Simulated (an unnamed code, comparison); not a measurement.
System: PdTe (hexagonal NiAs-type), space group P6_3/mmc (No. 194).

Computed with the unnamed code: density functional and related methods for the ideal system with static nuclei, beside a published experiment.

The measurement: powder XRD, Rietveld refinement; polycrystalline, solid-state reaction at 750 C, Pd:Te 1.1:1 starting mix.

Settings: LDA: 420 eV, k mesh 12×12×8, own relaxed cell; PBE: 420 eV, k mesh 12×12×8, own relaxed cell; PBE+D3(BJ): 420 eV, k mesh 12×12×8, own relaxed cell; PBEsol: 420 eV, k mesh 12×12×8, own relaxed cell; r2SCAN: 500 eV, k mesh 12×12×8, own relaxed cell.

Describe the result: the lattice constant c (P6_3/mmc, standard setting) by several levels of theory beside the measured value. The cases: LDA; PBE; PBE+D3(BJ); PBEsol; r2SCAN.

The measured value is 5.6732 ± 0.0004 Å. Nearest: PBE+D3(BJ). From nearest to farthest: PBE+D3(BJ) 5.656 (−0.3 %); PBEsol 5.615 (−1.0 %); PBE 5.738 (+1.1 %); r2SCAN 5.743 (+1.2 %); LDA 5.562 (−2.0 %) (values in Å). The measurement lies within the span of the levels: LDA falls short and PBE overshoots, the usual pattern of over- and underbinding.

```
    source  lattice constant (Å)
       LDA                 5.562
       PBE                 5.738
PBE+D3(BJ)                 5.656
    PBEsol                 5.615
    r2SCAN                 5.743
  measured                 5.673
```

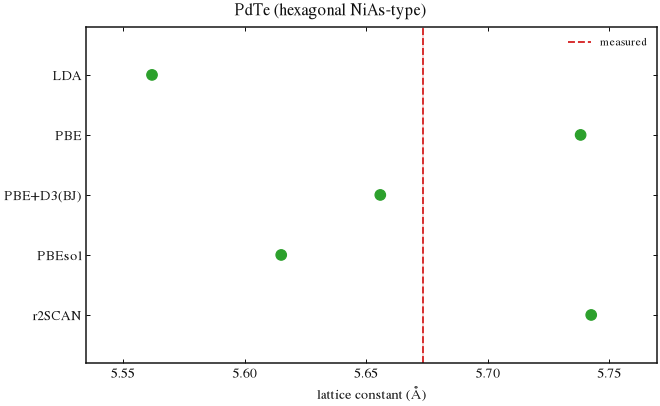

Keep in mind: about the measurement: Pd-rich starting mix (Pd:Te 1.1:1); measurement temperature not stated, presumably room temperature; about the measurement and the calculation: same lattice constant of the same NiAs-type phase; measured presumably at room temperature, computed for static nuclei; runs made as convergence tests (coarser mesh, lower cutoff, thinner slab) are left out here.

Notes kept with the whole set of runs made for this paper; some concern runs or levels that aren't shown here:
- Warning in the output of PBE, cutoff lowered to 240 eV probe on 6×6×4, PBE, cutoff lowered to 240 eV relax on 12×12×8, PBE, cutoff lowered to 240 eV tightm on 12×12×8: Warning: basis.ecutwfc = 240 eV is below the records' recommended 420 eV, and the density's cutoff is lower with it unless basis.ecutrho_ratio is high enough to keep the records' density cutoff: compare with a run at a higher cutoff
- Cells, moduli and phonons were computed without spin-orbit coupling.
- The levels marked 'coarse k mesh' or 'cutoff lowered' are unconverged on purpose, to show what the saving costs.
- The runs used are flagged as follows: the cutoff lies below the one recommended for the datasets (PBE, cutoff lowered to 240 eV probe on 6×6×4, PBE, cutoff lowered to 240 eV relax on 12×12×8, PBE, cutoff lowered to 240 eV tightm on 12×12×8).
- The levels differ in their occupations: smearing of 0.15 eV for PBE, coarse k mesh, PBE, cutoff lowered to 240 eV, LDA, PBE, PBEsol, r2SCAN; smearing of 0.1 eV for PBE+D3(BJ).

Cost: 17 of the runs behind this (unnamed code; inputs of 4 atoms) took 1.9 s to 3.8 min of wall time each (median 47 s), on 1 to 2 threads of various Arm Neoverse and Intel Xeon processors. For example: PBEsol single point, 2.2 s on 2 threads; LDA single point, 3.5 s on 2 threads; r2SCAN single point, 6.3 s on 2 threads; LDA cell relaxation (2 runs), 52 to 55 s each on 2 threads; PBE cell relaxation (5 runs), 22 s to 3.8 min each on 1 to 2 threads; r2SCAN cell relaxation (2 runs), 1.7 to 2 min each on 2 threads. Launch command of the longest: `dft run input.yaml --threads 1 --pin off --max-ram 2560MiB --backend cpu --events-out ev --progress --plain --runs-dir out`. This isn't a like-for-like benchmark. The hosts were shared, so the times are rough. The unnamed code was a development build.
